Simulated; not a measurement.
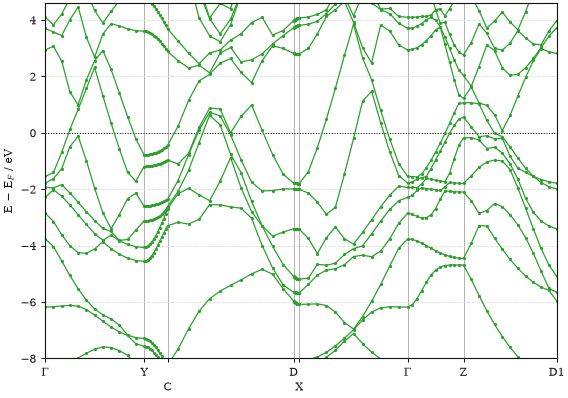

Band structure. Energies are counted from the Fermi level. The path runs straight from each named point to the next.

The material is Ge, space group Fmmm (No. 69), 4 atoms in the primitive cell; a = 5.87 Å, b = 5.75 Å, c = 3.90 Å, α = 72.06°, β = 68.71°, γ = 39.23°.

Computed with an electronic-structure code: PBEsol, all-electron LAPW, no spin polarisation, no spin-orbit coupling, 7×7×7 k mesh, Fermi-Dirac smearing of 0.05 eV.

Question: Does this material conduct, going by its bands?

Answer: A metal: bands cross the Fermi level along this path.

Question: Which levels at D1 lie nearest to the Fermi level?

Answer: At D1 the nearest levels lie 1.79 eV below and 2.82 eV above the Fermi level.

The k mesh is thin for a metal, so its Fermi level is uncertain. The cell is at −3 GPa in this functional. This isn't the form of Ge at room conditions, which is diamond. Bands are joined in order of energy, so crossings between the computed points show as kinks or gaps. In reduced coordinates of the cell that was run, Y is (0.5, 0, 0.5), C is (0.5, 0.108, 0.608), D is (0.029, 0.5, 0.529), X is (0, 0.5, 0.5), Z is (0.5, 0.5, 0) and D1 is (0.971, 0.5, 0.471).

The PBEsol band structure behind this (4 atoms in its input) took 33 s (wall time) on 2 threads of Arm Neoverse V2, with a peak memory of 0.54 GiB. The command was `dft run input.yaml --threads 2 --pin off --max-ram 8192MiB --backend cpu --events-out ev --progress --plain --runs-dir out`. The host was shared with other jobs. The program was a development build.
